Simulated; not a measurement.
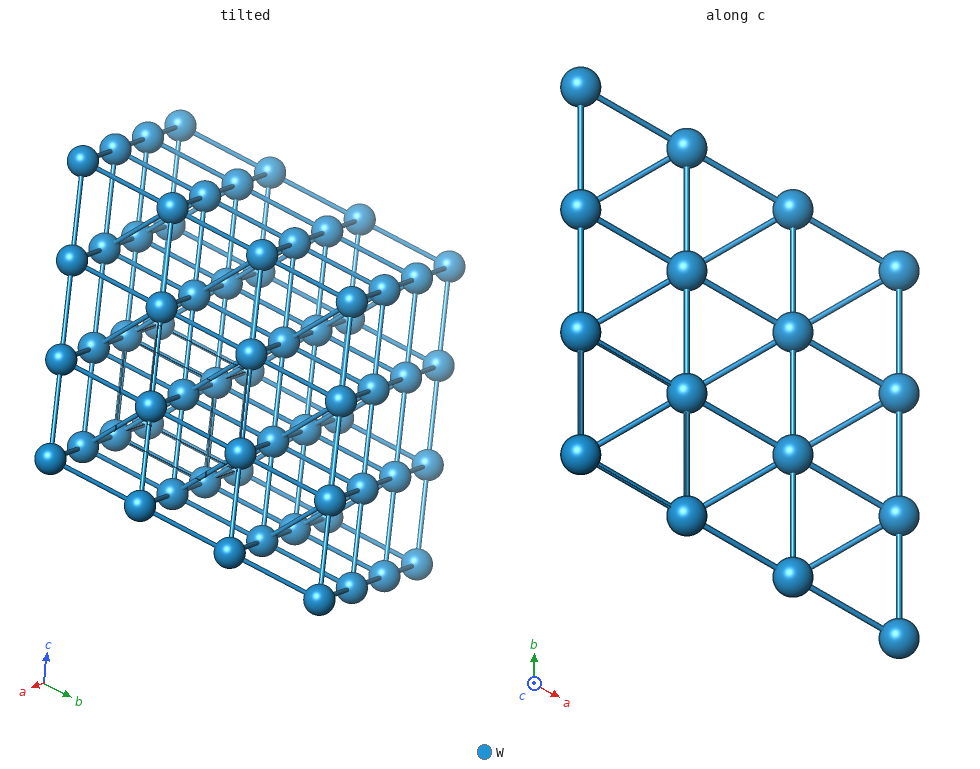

This ball-and-stick model is shown slightly off an axis and along the c axis. The solid frame is a single simulation cell within a 3×3×3 block.

This input was run:
```yaml
crystal:
  lattice:
    - [-1.5298647342, 1.5298647342, 1.5298647342]
    - [1.5298647342, -1.5298647342, 1.5298647342]
    - [1.5298647342, 1.5298647342, -1.5298647342]
  atoms:
    - { symbol: W, position: [0.0, 0.0, 0.0] }
basis:
  ecutwfc: 420
kpoints:
  mp_grid: { grid: [26, 26, 26] }
hamiltonian:
  xc: pbesol
scf:
  occupations: { method: gaussian, width: 0.15 }
output:
  forces: true
  stress: true
  eigenvalues: true
```
Run as:
```sh
dft run input.yaml --threads 2 --pin off --max-ram 5120MiB --backend cpu --events-out ev --progress --plain --runs-dir out
```

Setup: DFT PBEsol, scalar-relativistic, plane waves, PAW; E_cut = 420 eV, a 26×26×26 sampling of the Brillouin zone, Gaussian smearing of 0.15 eV, no spin polarisation.

> What is the band gap, if any?

No gap: in this calculation bands cross the Fermi level.

> Which way would the volume go on relaxing?

The computed pressure is 35.6 GPa (compressed: it would expand).

It goes back to a measured structure from the Crystallography Open Database. The cell was then strained or its atoms displaced on purpose. It was run through an electronic-structure code as a DFT input.

At this level of theory the run's own cell isn't at rest (compressed, at 36 GPa), so its distances can differ from those at equilibrium, the more so the softer the solid.

Cost: the PBEsol single point behind this took 6.8 s (wall time) on 2 threads of Intel Xeon at 2.5 GHz (Skylake/Cascade Lake), with a peak memory of 0.39 GiB. The host was shared, and the program was a development build.
